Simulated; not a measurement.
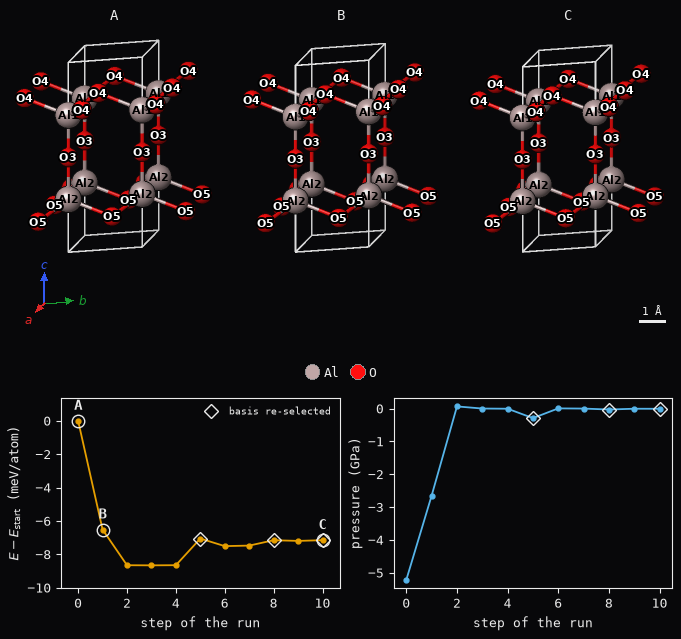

Frames of a relaxation of a crystal of Al$_{2}$O$_{3}$ (set up in P-3m1), marked on the history of the run. The picture is a ball-and-stick view of the cell of the calculation, seen slightly off an axis.

The run lets cell and atoms move.

The calculation used Kohn-Sham DFT of a periodic cell, PBEsol with D4, built-in PAW.

The input:
```yaml
crystal:
  lattice:
    - [3.017482544, 0.0, 0.0]
    - [-1.508741272, 2.6132165386, 0.0]
    - [0.0, 0.0, 7.5746360022]
  atoms:
    - { symbol: Al, position: [0.0, 0.0, 0.722049] }
    - { symbol: Al, position: [0.0, 0.0, 0.277951] }
    - { symbol: O, position: [0.0, 0.0, 0.5] }
    - { symbol: O, position: [0.6666666667, 0.3333333333, 0.800546] }
    - { symbol: O, position: [0.3333333333, 0.6666666667, 0.199454] }
hamiltonian:
  xc: pbesol
  pseudopotentials: { kind: paw }
  dispersion: d4
kpoints:
  mp_grid: { grid: [10, 10, 4] }
scf:
  occupations: { method: fermi_dirac, width: 0.05 }
output:
  forces: true
  stress: true
  eigenvalues: true
relax:
  f_tol: 0.01
  max_steps: 40
  cell: { stress_tol: 0.05 }
```

Run as
```bash
dft run input.yaml --threads 2 --pin off --max-ram 5632MiB --backend cpu --events-out ev --progress --plain --runs-dir out
```

### What happens along the run?

After 7 accepted moves (10 points after the start) the energy has fallen by 7.1 meV per atom. Largest force component: 0.19 eV/Å at the start, 0.0002 eV/Å at the end. The pressure goes from −5.21 to 0.00 GPa. The SCF was repeated 3 times at an unchanged geometry on a basis and grid sized afresh for the cell, which shifted the energy by 1.6 meV per atom at most. The largest moves relative to the cell, 0.044 Å, are those of O4 and O5. O4 goes along +c. By element the largest moves are O 0.044 Å, Al 0.029 Å. Cell: a = b 3.017 → 2.979 Å (−1.3 %), c 7.575 → 7.385 Å (−2.5 %). Volume −5.0 %. Some distances before and after: Al1–O4 1.841 → 1.820 Å, Al1–O3 1.682 → 1.669 Å. The space group stays P-3m1 (No. 164). Cost: 16 s on 2 threads of Arm Neoverse V2, with other jobs on the host, peak memory 0.35 GiB. Energy changes below include the shifts from bases selected anew. From step 0 to 1: O atoms move most (0.04 Å), volume −3.1 %, energy −6.5 meV per atom. From step 1 to 10: volume −2.0 %, energy −0.6 meV per atom.

| step | E − E(0), meV/atom | largest force component, eV/Å | pressure, GPa | volume, Å³/atom | note |
| --- | --- | --- | --- | --- | --- |
| 0 | 0.00 | 0.1935 | -5.21 | 11.946 |  |
| 1 | -6.51 | 0.2007 | -2.65 | 11.575 |  |
| 2 | -8.65 | 0.0650 | 0.07 | 11.438 |  |
| 3 | -8.66 | 0.0035 | 0.00 | 11.440 |  |
| 4 | -8.65 | 0.0003 | 0.00 | 11.443 |  |
| 5 | -7.05 | 0.0006 | -0.29 | 11.443 | same geometry, new basis |
| 6 | -7.50 | 0.0030 | 0.01 | 11.349 |  |
| 7 | -7.47 | 0.0003 | 0.00 | 11.358 |  |
| 8 | -7.15 | 0.0005 | -0.03 | 11.358 | same geometry, new basis |
| 9 | -7.19 | 0.0002 | 0.00 | 11.348 |  |
| 10 | -7.15 | 0.0002 | 0.00 | 11.348 | same geometry, new basis |
